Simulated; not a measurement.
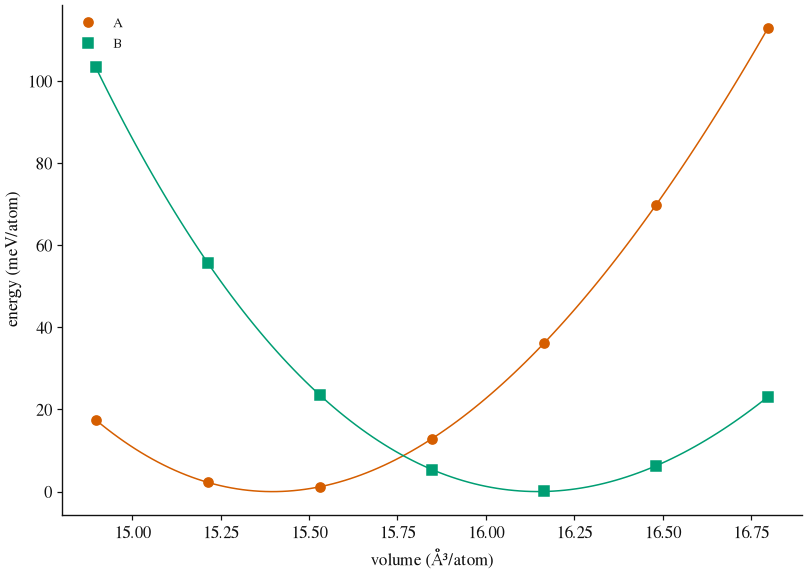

The figure compares two calculations of the energy against volume, each curve from its own zero. The first is for W, space group Im-3m (No. 229).

The cell holds 1 atom.

Computed with an electronic-structure code: plane-wave DFT, no spin polarisation; energies at scaled volumes of the given cell, shape and fractions fixed, counted from the fit's minimum, third-order Birch-Murnaghan fit. Level: LDA.

- k mesh: 12×12×12
- occupations: Fermi–Dirac
- smearing width: 0.05 eV
- potentials: built-in PAW
- wave cutoff: 420 eV
- density cutoff: 1680 eV

In the second, the level changes from LDA to PBE.

Which of A and B is the second calculation, and what did the change do?

Answer. B. The equilibrium volume rises from 15.40 to 16.15 Å³/atom (+4.9 %) and the bulk modulus falls from 327 to 300 GPa (−8.3 %). As usual, the local density approximation binds more tightly than this gradient-corrected functional.

V0 and the bulk modulus come from third-order Birch–Murnaghan fits.

Wall-clock times: PBE single point (7 runs), 0.44 to 0.59 s each; LDA single point (7 runs), 0.47 to 0.62 s each; PBE equation of state, 3.4 s; LDA equation of state, 3.6 s. They ran on 2 threads of Arm Neoverse V2. Each time covers all that its run computed. The hosts were shared, and the program was a development build.
